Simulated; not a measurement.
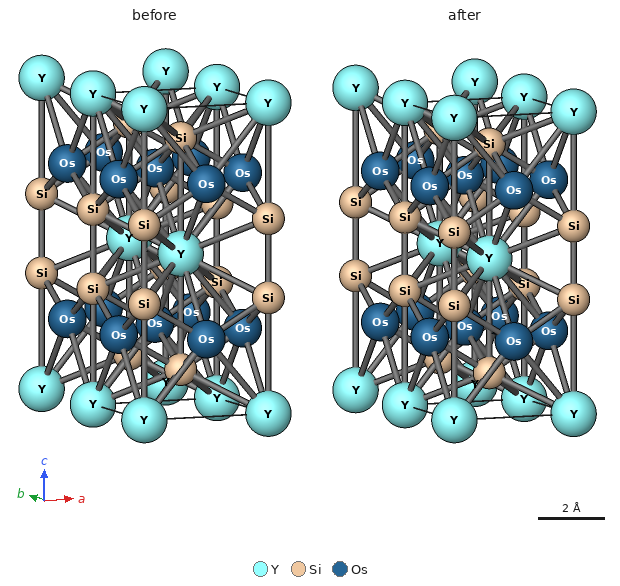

Left: solid YSi$_{2}$Os$_{2}$ (set up in I4/mmm). Right: the same structure after one change, at the same scale. The picture is a ball-and-stick view of the conventional cell (2 times the calculation's cell), repeated 1 × 2 × 1 with one cell outlined, seen slightly off an axis. Lengths and directions refer to the drawn axes.

These are results of an electronic-structure code, DFT PBEsol, scalar-relativistic, plane waves, PAW, not measurements. (plane-wave cutoff 420 eV; k-point mesh 12 × 12 × 12; occupations gaussian; smearing width 0.1 eV; no spin polarisation)

The crystal is put under a hydrostatic pressure of 25 GPa. Cell and atoms are relaxed at that pressure.

What does the change do?

It costs 117 meV per atom. Pressure: 0.0 GPa before, 25.0 GPa after. It is metallic before and after. The drawn cell changes as follows: a = b 4.127 → 3.968 Å (−3.9 %), c 9.638 → 9.367 Å (−2.8 %); the volume changes by −10.2 %. The largest moves relative to the cell, 0.054 Å, are those of Si atoms. Y and Os stay in place. Some distances before and after: Si–Si 2.454 → 2.276 Å, Si–Y 3.166 → 3.028 Å, Os–Y 3.172 → 3.069 Å, Os–Si 2.378 → 2.320 Å. The space group stays I4/mmm (No. 139).

Time and hardware: of two of the runs behind this (inputs of 5 atoms), the shorter took 96 s of wall time and the longer 97 s, on one thread of Arm Neoverse V2. Of these: PBEsol cell relaxation, 97 s. Launch command: `dft run input.yaml --threads 1 --pin off --max-ram 2560MiB --backend cpu --events-out ev --progress --plain --runs-dir out`. The hosts were shared, and the program was a development build.
